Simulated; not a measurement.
```
CELL_PARAMETERS angstrom
3.09500 0.00000 0.00000
-1.54750 2.68035 0.00000
0.00000 0.00000 15.18644
ATOMIC_POSITIONS crystal
Si 0.00000 0.00000 0.12504
Si 0.00000 0.00000 0.62504
Si 0.33333 0.66667 0.29182
Si 0.66667 0.33333 0.79182
Si 0.33333 0.66667 0.95831
Si 0.66667 0.33333 0.45831
C 0.00000 0.00000 0.99969
C 0.00000 0.00000 0.49969
C 0.33333 0.66667 0.16683
C 0.66667 0.33333 0.66683
C 0.33333 0.66667 0.83332
C 0.66667 0.33333 0.33332
```

Space group P6₃mc.

The calculation used an electronic-structure code, DFT PBE, scalar-relativistic, plane waves, PAW.

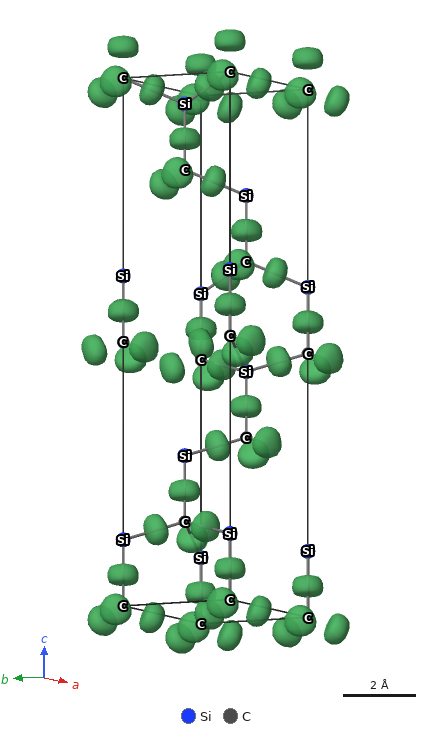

SiC. Isosurface of the electron localisation function at 0.85 (green), seen at an oblique angle. Only the valence region is drawn (cores and ρ < 0.01 e/Å³ removed). Sticks mark near contacts.

In a PAW calculation such maps are meaningful between the atoms, not at the nuclei.

Q: Describe the localisation domains.

A: The ELF exceeds this value in 24 regions between bonded C–Si atoms (shared pairs), counted in one cell of 12 atoms. Regions shared between cells count once. Profiles from the grid: Si–C (1.89 Å): the ELF peaks at about 0.95 between the atoms; localised, covalent bonding.

Q: Does the calculation make it a metal, or give it a gap?

A: It is gapped, with a Kohn–Sham gap of 2.0 eV on the k-point mesh (the band edges may lie off the mesh, which would make the gap smaller).

Run time: the PBE single point behind this (12 atoms in its input) took 4.9 s (wall time) on 2 threads of Intel Xeon 6975P-C (Granite Rapids), with a peak memory of 0.46 GiB. Command: `dft run input.yaml --threads 2 --pin off --max-ram 5120MiB --backend cpu --events-out ev --progress --plain --runs-dir out`. The host was shared, so the time is rough. The program was a development build.
